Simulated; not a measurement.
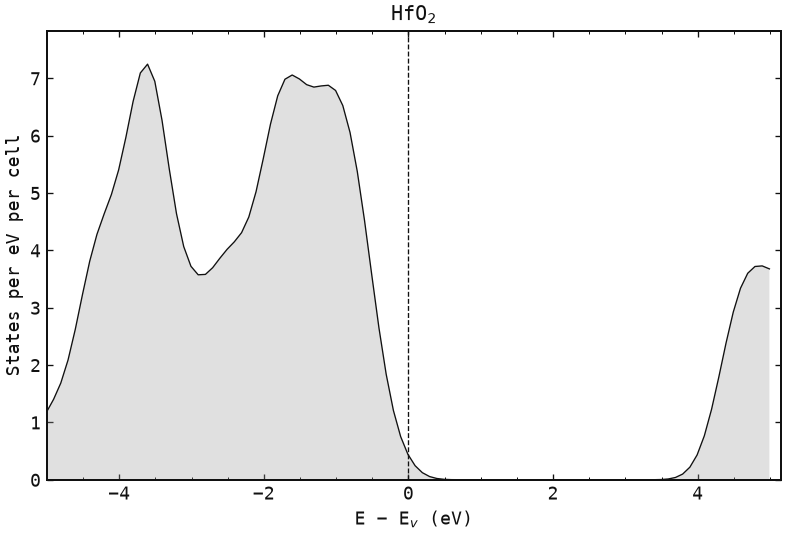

Density of states. Energies are counted from the top of the valence band. The DOS curve is built from the levels of the k mesh with Gaussians 0.55 eV wide, which also blur the band edges; ripples of that width can come from the mesh.

The input:

```
crystal:
  lattice:
    - [4.8382985915, 0.0, 0.0]
    - [0.0, 4.8382985915, 0.0]
    - [0.0, 0.0, 3.2199928861]
  atoms:
    - { symbol: Hf, position: [0.0, 0.0, 0.0] }
    - { symbol: Hf, position: [0.5, 0.5, 0.5] }
    - { symbol: O, position: [0.194954328, 0.805045672, 0.5] }
    - { symbol: O, position: [0.305045672, 0.305045672, 0.0] }
    - { symbol: O, position: [0.694954328, 0.694954328, 0.0] }
    - { symbol: O, position: [0.805045672, 0.194954328, 0.5] }
kpoints:
  mp_grid: { grid: [6, 6, 8] }
  band_path:
    path:
      - [[0.0, 0.0, 0.0], [6.683762459644e-52, 0.5, 0.0], [0.5, 0.5, 0.0], [0.0, 0.0, 0.0], [0.0, 0.0, 0.5], [6.683762459644e-52, 0.5, 0.5], [0.5, 0.5, 0.5], [0.0, 0.0, 0.5]]
      - [[6.683762459644e-52, 0.5, 0.0], [6.683762459644e-52, 0.5, 0.5]]
      - [[0.5, 0.5, 0.0], [0.5, 0.5, 0.5]]
    npoints: 10
hamiltonian:
  xc: pbe
scf:
  occupations: { method: fermi_dirac, width: 0.02 }
  n_extra_bands: 5
output:
  forces: true
  stress: true
  eigenvalues: true
```

System: rutile-type HfO2, space group P4_2/mnm (No. 136), 6 atoms in the cell, relaxed with r2SCAN.

Level of theory: PBE, built-in PAW set, no spin polarisation, no spin-orbit coupling, 6×6×8 k mesh, 420 eV cutoff, Fermi-Dirac smearing of 0.02 eV.

Is there a gap at the Fermi level, and how wide?

There is a gap; over the k points computed it is 3.98 eV (direct to within 0.02 eV).

Spin-orbit coupling is left out, which matters for Hf. LDA, GGA and most meta-GGA functionals understate gaps. The cell is at 5 GPa in this functional. The usual form of HfO2 is monoclinic.

Time and hardware: the PBE band structure behind this (6 atoms in its input) took 5.6 s (wall time) on 4 threads of Arm Neoverse V1, with a peak memory of 0.46 GiB. Launch command: `dft run input.yaml --threads 4 --pin off --max-ram 6451MiB --backend cpu --events-out ev --progress --plain --runs-dir out`. The host was shared, so the time is rough. The program was a development build.
